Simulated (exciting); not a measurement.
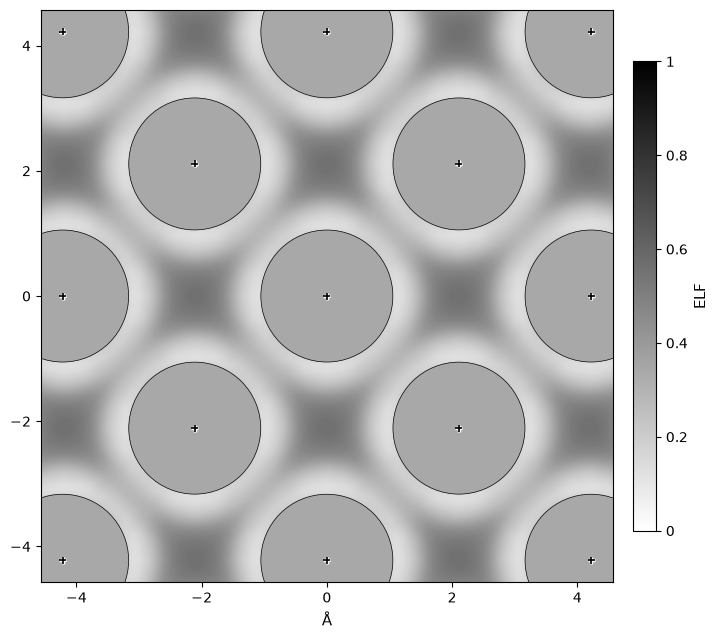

The ELF on a plane through atoms (crosses mark nuclei in the plane; grey discs cover the cores).

Theory: exciting, Kohn-Sham DFT of a periodic cell, PBE, all-electron LAPW+lo, shipped species files.

Candidates:
A. Ni, a = 3.48 Å, b = 3.48 Å, c = 3.48 Å, α = 90.00°, β = 90.00°, γ = 90.00°. Space group Fm-3m; a cell that goes back to a database of computed crystals (as listed there, or changed since), not necessarily the ambient phase; spin-polarised.
B. Ta, a = 4.22 Å, b = 4.22 Å, c = 4.22 Å, α = 90.00°, β = 90.00°, γ = 90.00°. Space group Fm-3m.

Question: Which candidate gave the map?

Answer: Candidate B: Ta on the (100) plane of the conventional cell, which holds Ta. Ta–Ta (2.98 Å): the ELF is about 0.30 at the midpoint: no shared electron pair shows on this line.

Of two timed runs behind this (PBE single point), the shorter took 50 s of wall time and the longer 3 min, on one thread of Intel Xeon Platinum 8259CL (Skylake/Cascade Lake). Launch command: `OMP_NUM_THREADS=1 exciting_smp`. The hosts were shared with other jobs.
